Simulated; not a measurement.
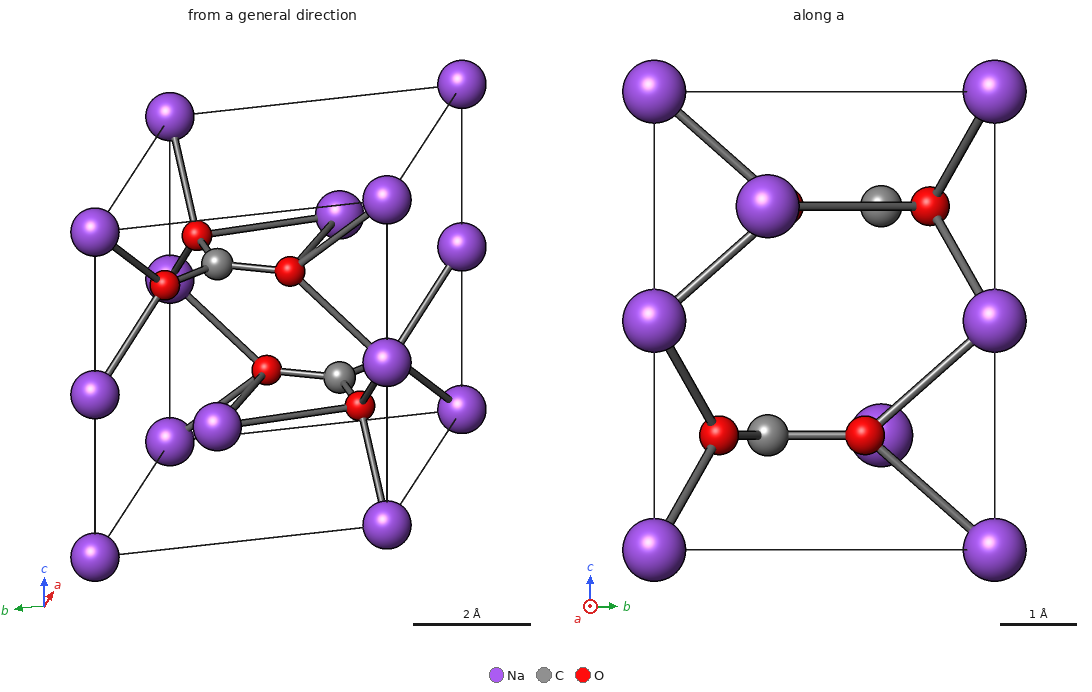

Drawn in the ball-and-stick manner and seen from a general direction and along the a axis. Lines trace the edges of the conventional unit cell.

### Read off the composition.

Na₂CO₃. The cell holds 4 Na, 2 C, 6 O, counting shared atoms by their share.

### Which Bravais lattice does it have?

Primitive hexagonal.

### Give the space group.

P6_3/mmc (No. 194), with Na on 2c, Na on 2a, C on 2d and O on 6h.

### Describe the environment of the C atoms.

Three O in a trigonal planar arrangement at about 1.3 Å.

### How far does the bonding extend?

With all bonds counted the structure is a three-dimensional framework. Leaving out the bonds to Na, what remains is separate CO3 groups.

Starting structure: a structure listed in the Materials Project. Earlier steps of the study may have refined or changed the cell and positions. It was run through an electronic-structure code as a DFT input.

Timing: the run behind this (12 atoms in its input) took 4.9 s of wall time on one thread of Intel Xeon 6975P-C (Granite Rapids). The host was shared, so the time is rough. The program was a development build.
